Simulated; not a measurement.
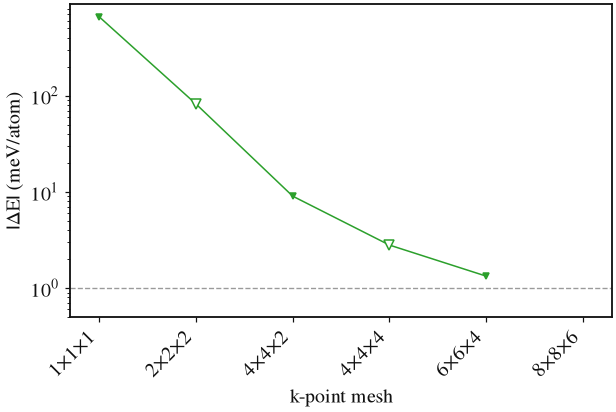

One cell, run at 6 values of the k-point mesh.
AlNi$_{2}$ (P1, 6 atoms in the cell); the program, DFT PBEsol, scalar-relativistic, plane waves, PAW; cutoff 420 eV, Gaussian smearing of 0.1 eV, no spin polarisation.
ΔE is the free energy less its value at the densest setting, 8×8×6.
Dashed lines or grey bands mark the tolerance: 1 meV/atom.
On logarithmic panels, open markers lie below the reference value and filled ones above.
The atoms sit off their equilibrium sites.

What is enough for the free energy to 1 meV/atom?

Answer. The free energy at the last setting but one, 6×6×4, is still more than 1 meV/atom from the densest setting's value, so the scan doesn't show it converged. It is off by 660 meV/atom at 1×1×1, 9 meV/atom at 4×4×2 and 1.3 meV/atom at 6×6×4. The system is metallic at this level, and the Fermi surface makes the k-point sum converge slowly and unevenly.

Time and hardware: 6 timed runs behind this (PBEsol single point; inputs of 6 atoms) needed 1.7 to 91 s of wall time each (median 13 s), on one thread of Arm Neoverse N1. The hosts were shared with other jobs. The program was a development build.
